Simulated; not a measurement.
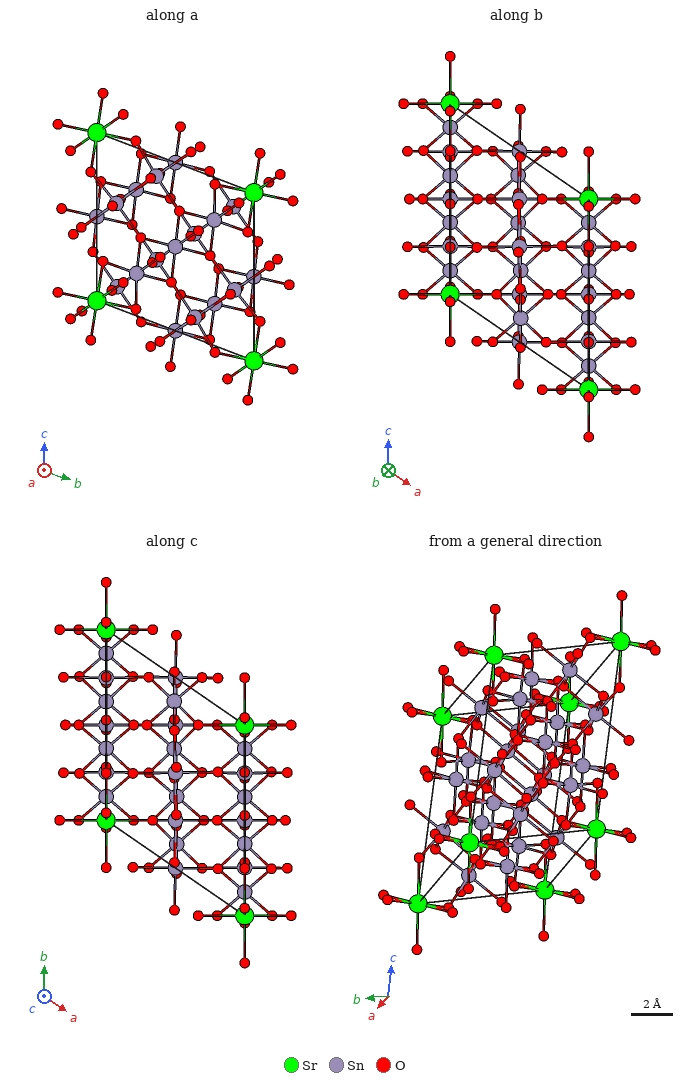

Ball-and-stick drawing of the structure, looking along the a axis, along the b axis, along the c axis and from a general direction. The edges of the simulation cell are marked. Some neighbours outside the box are added.

The cell is given by a = 9.410 Å, b = 9.410 Å, c = 9.410 Å, α = 93.02°, β = 118.26°, γ = 118.29°.

The composition is SrSn$_{15}$O$_{32}$.

What is Sn bonded to?

Each Sn has six O in a distorted octahedral arrangement at about 2.0 to 2.1 Å.

Describe the environment of the Sr atoms.

Each Sr has six O in a distorted octahedral arrangement at about 2.3 Å.

In how many dimensions do the bonds extend?

The bonds build a three-dimensional framework.

The structure was taken from a structure listed in the Materials Project, repeated into a supercell with a point defect put in. The atoms were relaxed in a fixed cell with the program, DFT PBE, scalar-relativistic, plane waves, PAW.

Run time: the PBE relaxation behind this (48 atoms in its input) took 3.3 min of wall time on 4 threads (processor not recorded). Command: `dft run input.yaml --threads 4 --pin off --max-ram 6144MiB --backend cpu --events-out ev --progress --plain --runs-dir out`. The program was a development build.
